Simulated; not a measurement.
BaAlF5

The calculation's input:

```
crystal:
  lattice:
    - [4.87478029, 0.0, 0.0]
    - [0.0, 5.62624815, 0.0]
    - [0.0, 0.0, 13.72833824]
  atoms:
    - { symbol: Ba, position: [0.77551239, 0.34106972, 0.34204731] }
    - { symbol: Ba, position: [0.27551239, 0.15893028, 0.65795269] }
    - { symbol: Ba, position: [0.22448761, 0.84106972, 0.15795269] }
    - { symbol: Ba, position: [0.72448761, 0.65893028, 0.84204731] }
    - { symbol: Al, position: [0.18184559, 0.8505458, 0.41621107] }
    - { symbol: Al, position: [0.68184559, 0.6494542, 0.58378893] }
    - { symbol: Al, position: [0.81815441, 0.3505458, 0.08378893] }
    - { symbol: Al, position: [0.31815441, 0.1494542, 0.91621107] }
    - { symbol: F, position: [0.97664515, 0.65667646, 0.49917281] }
    - { symbol: F, position: [0.47664515, 0.84332354, 0.50082719] }
    - { symbol: F, position: [0.02335485, 0.15667646, 0.00082719] }
    - { symbol: F, position: [0.52335485, 0.34332354, 0.99917281] }
    - { symbol: F, position: [0.89400026, 0.85032914, 0.33265232] }
    - { symbol: F, position: [0.39400026, 0.64967086, 0.66734768] }
    - { symbol: F, position: [0.10599974, 0.35032914, 0.16734768] }
    - { symbol: F, position: [0.60599974, 0.14967086, 0.83265232] }
    - { symbol: F, position: [0.94645154, 0.60018498, 0.01944281] }
    - { symbol: F, position: [0.44645154, 0.89981502, 0.98055719] }
    - { symbol: F, position: [0.05354846, 0.10018498, 0.48055719] }
    - { symbol: F, position: [0.55354846, 0.39981502, 0.51944281] }
    - { symbol: F, position: [0.64919048, 0.54841008, 0.16696293] }
    - { symbol: F, position: [0.14919048, 0.95158992, 0.83303707] }
    - { symbol: F, position: [0.35080952, 0.04841008, 0.33303707] }
    - { symbol: F, position: [0.85080952, 0.45158992, 0.66696293] }
    - { symbol: F, position: [0.19944855, 0.40510725, 0.85174627] }
    - { symbol: F, position: [0.69944855, 0.09489275, 0.14825373] }
    - { symbol: F, position: [0.80055145, 0.90510725, 0.64825373] }
    - { symbol: F, position: [0.30055145, 0.59489275, 0.35174627] }
kpoints:
  mp_grid: { grid: [5, 4, 2] }
scf:
  occupations: { method: fermi_dirac, width: 0.02 }
hamiltonian:
  xc: pbe
  pseudopotentials: { kind: paw }
output:
  forces: true
  stress: true
  populations: true
  efg:
    quadrupole_moments_barn: { Ba: 0.236, Al: 0.1466 }
    contact_densities: true
  write_density: true
  write_potential: true
  elf: true
  volumetric_format: npy
```

Command:

```sh
dft run input.yaml --threads 1 --pin off --max-ram 2560MiB --backend cpu --events-out ev --progress --plain --runs-dir out
```

Below, planes, directions and counts refer to the conventional cell (a = 4.87 Å, b = 5.63 Å, c = 13.73 Å, α = 90.00°, β = 90.00°, γ = 90.00°).

Space group P2₁2₁2₁; a cell that goes back to a database of computed crystals (as listed there, or changed since), not necessarily the ambient phase; not relaxed (largest force 0.3 eV/Å); computed pressure about 4 GPa in this cell.

Computed with an electronic-structure code, DFT, PBE, plane-wave PAW, default files, scalar-relativistic.

> What can the converged valence pseudo-density and electron localisation function tell about the bonding?

Al–F (1.85 Å): the density is about 0.54 e/Å³ at the midpoint; the ELF peaks at about 0.80 in the valence shell of F, 0.6 Å from its nucleus, and is about 0.70 at the midpoint.

> Does the calculation give a band gap?

It is gapped, with a Kohn–Sham gap of 7.7 eV at the computed k-points (the band edges may lie off the mesh, which would make the gap smaller).

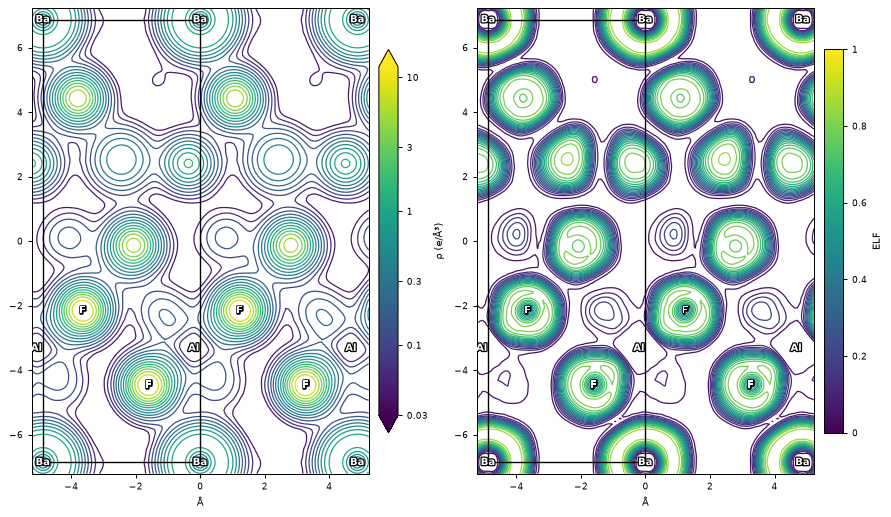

Computed valence pseudo-density and electron localisation function on the (010) plane of the conventional cell, in this order. Atoms just off the plane (F, 0.3 Å away) can leave unmarked features too.

The density is the valence pseudo-density of a PAW calculation; it isn't the true density close to the nuclei.

The run behind this (28 atoms in its input) needed 66 s of wall time on one thread of Intel Xeon 6975P-C (Granite Rapids). The host was shared, and the program was a development build.
